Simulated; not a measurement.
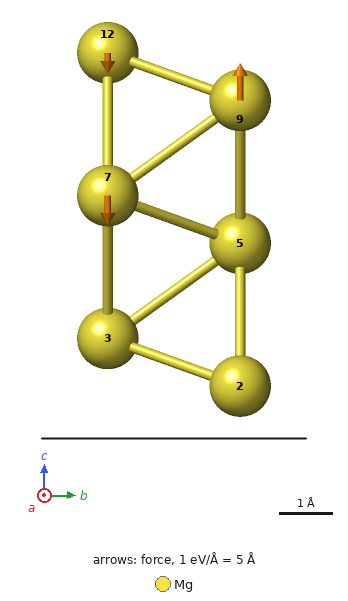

Starting geometry of a slab of composition Mg (cut from the P6_3/mmc phase) with the computed forces as orange arrows. The picture is a ball-and-stick view of the cell of the calculation, outlined in the plane, without the vacuum, seen along the a axis.

Case: clean slab, lower planes held. The slab is the (1 0 0) face of Mg. 6 atoms are held fixed.

Method: DFT PBE+D3(BJ), scalar-relativistic, plane waves, PAW. Settings: plane-wave cutoff 420 eV; k-point mesh 3 × 4 × 1; occupations gaussian; smearing width 0.1 eV; no spin polarisation; dipole correction; atoms relaxed in a fixed cell; force threshold 0.03 eV/Å; at most 70 steps.

What follows when this structure is relaxed?

It isn't relaxed: the largest force vector, on Mg atoms, is 0.14 eV/Å. The final displacements follow the starting forces only in part (cosine between the two patterns 0.82). Over 2 geometry steps the energy falls by 23.4 meV per cell of the calculation. Largest force component left free by the constraints: 0.14 eV/Å at the start, 0.0026 eV/Å at the end. The largest moves, 0.11 Å, are those of Mg atoms. The lattice vectors keep their values. Near-neighbour distances that change, for instance: Mg–Mg 3.113 → 3.181 Å, Mg–Mg 3.149 → 3.084 Å, Mg–Mg 3.113 → 3.072 Å, Mg–Mg 3.149 → 3.183 Å. The run took 25 s on 4 threads of Arm Neoverse V1, on a shared host, peak memory 1.3 GiB.
